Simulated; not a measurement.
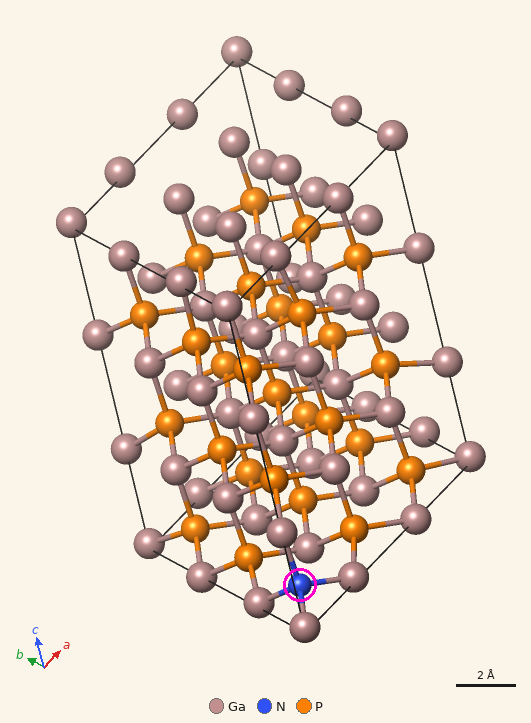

The figure gives a ball-and-stick picture of the atoms, viewed slightly off an axis. The parallelepiped is the simulation cell.

Sticks mark Ga–N up to 2.51 Å, Ga–P up to 2.97 Å (cut-off distances).

The composition is Ga$_{27}$P$_{26}$N.

### Describe the environment of the P atoms.

Four Ga in a tetrahedral arrangement at about 2.4 Å.

### What element is marked by the ring, and how is it coordinated?

It is the only nitrogen atom in the cell, bonded to four Ga in a tetrahedral arrangement at about 2.1 Å.

### What kind of network do the bonds form?

The bonds build a three-dimensional framework.

The initial geometry was a structure as deposited in the Crystallography Open Database, repeated into a supercell with a point defect put in. The atoms were relaxed in a fixed cell with DFT, PBE, plane-wave PAW, scalar-relativistic, frozen cores.

Cost: the run behind this (54 atoms in its input) took 72 s of wall time on 4 threads of AMD EPYC 9R45 (Zen 5), with a peak memory of 6.4 GiB. The host was shared, so the time is rough. The program was a development build.
